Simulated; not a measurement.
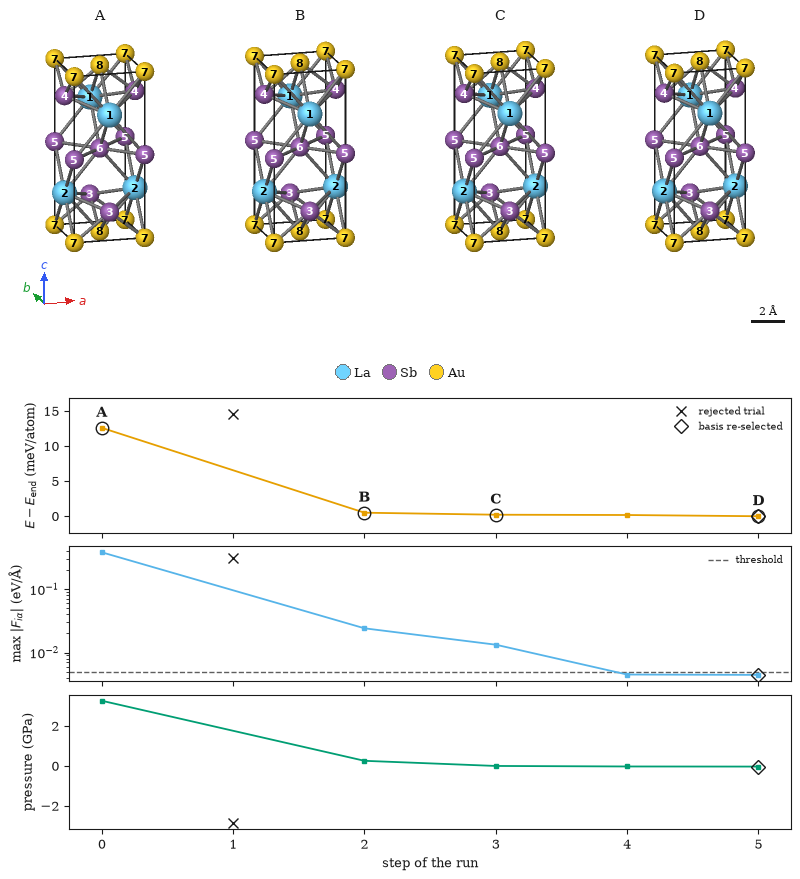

Frames of a relaxation of crystalline LaSb2Au (built on the measured structure type), marked on the history of the run. A ball-and-stick model of the cell of the calculation, seen slightly off an axis.

Method: DFT, PBE, plane waves, PAW. Set-up: plane-wave cutoff 420 eV; k-point mesh 6 × 6 × 2; occupations fermi dirac; smearing width 0.02 eV; no spin polarisation; cell and atoms relaxed; force threshold 0.005 eV/Å.

Describe the path.

The largest moves relative to the cell, 0.051 Å, are those of La1 and La2. La1 goes along −c. By element the largest moves are La 0.051 Å, Sb 0.029 Å. Au stays in place. The drawn cell changes as follows: a = b 4.436 → 4.471 Å (+0.8 %), c 10.432 → 10.652 Å (+2.1 %); the volume changes by +3.7 %. Among the contacts that change: La1–Au7 3.399 → 3.490 Å, Sb3–Au7 2.836 → 2.891 Å, La1–Sb4 3.239 → 3.273 Å, Sb5–Sb6 3.137 → 3.161 Å. The space group stays P4/nmm (No. 129). The energy falls by 12.6 meV per atom in 3 accepted moves (5 points after the start). The largest force component goes from 0.38 to 0.0044 eV/Å. Pressure: 3.26 GPa at the start and −0.03 GPa at the end. The line search rejected the trial step at point 1 of the run, counted from 0. The SCF was repeated once at an unchanged geometry on a basis and grid sized afresh for the cell, which shifted the energy by 0.2 meV per atom at most. Cost: 78 s on 2 threads of AMD EPYC 7R13 Processor (Zen 3), on a shared host, peak memory 0.71 GiB. Energy changes below include the shifts from bases selected anew. From step 0 to 2: La atoms move most (0.04 Å), volume +3.3 %, energy −12.1 meV per atom. From step 2 to 3: volume +0.4 %, energy −0.3 meV per atom. From step 3 to 5: energy −0.2 meV per atom.

```tsv
step	E − E(0), meV/atom	largest force component, eV/Å	pressure, GPa	volume, Å³/atom	note
0	0.00	0.3826	3.26	25.660	
1	1.96	0.3100	-2.87	27.664	rejected
2	-12.11	0.0241	0.26	26.494	
3	-12.39	0.0133	0.00	26.597	
4	-12.43	0.0045	-0.02	26.612	
5	-12.61	0.0044	-0.03	26.612	same geometry, new basis
```
